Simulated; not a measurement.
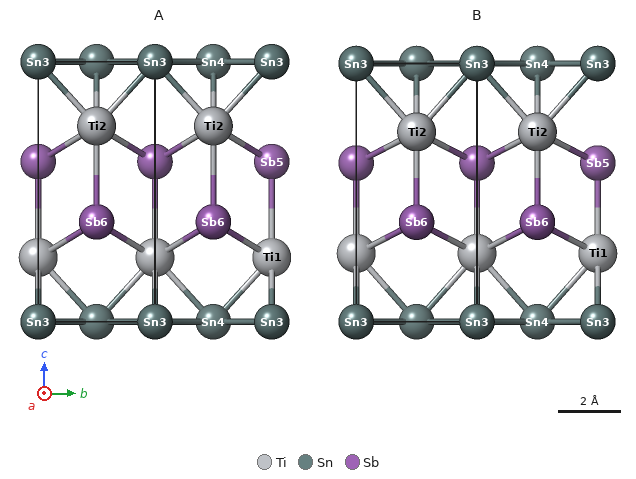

Two geometries of a crystal of TiSnSb (a generated structure, set up in P4/nmm) (coarse preliminary run), drawn at one scale. One is the start of a relaxation, the other its converged end. The picture is a ball-and-stick view of the cell of the calculation, repeated 1 × 2 × 1 with one cell outlined, seen along the a axis.

All numbers below come from DFT r2SCAN, scalar-relativistic, plane waves, PAW. (plane-wave cutoff 500 eV; k-point mesh 6 × 6 × 4; occupations gaussian; smearing width 0.1 eV; no spin polarisation; cell and atoms relaxed; force threshold 0.05 eV/Å; at most 60 steps)

Which one is relaxed?

Structure B is the relaxed one. Case: Ge → Sn on all its sites, cell and atoms relaxed. After 3 accepted moves (4 points after the start) the energy has fallen by 0.494 eV per cell of the calculation. The largest force component goes from 1.8 to 0.023 eV/Å. The pressure goes from 7.64 to −0.02 GPa. At 1 point the geometry stayed and the basis and grid were re-selected for the new cell (energy shift of 2.4 meV per cell of the calculation at most each time). The largest moves relative to the cell, 0.15 Å, are those of Ti1 and Ti2. Ti1 goes along +c. Largest moves by element: Ti 0.15 Å, Sb 0.01 Å. Sn stays in place. The drawn cell changes as follows: a = b 3.815 → 3.946 Å (+3.4 %), c 8.491 → 8.433 Å (−0.7 %); the volume changes by +6.3 %. Near-neighbour distances that change, for instance: Ti1–Sb5 3.130 → 2.949 Å, Ti1–Sn3 2.836 → 2.980 Å, Sn3–Sn4 2.697 → 2.790 Å, Ti1–Sb6 2.938 → 2.970 Å. Among the angles between lasting bonds that change: Ti1–Sb6–Ti1 133.3° → 139.9°, Ti1–Sb6–Ti2 113.3° → 110.0°, Ti1–Sb6–Ti1 81.0° → 83.3°. The space group stays P4/nmm (No. 129). The run took 2 min on 1 thread of Arm Neoverse V2 (shared host), peak memory 0.76 GiB.
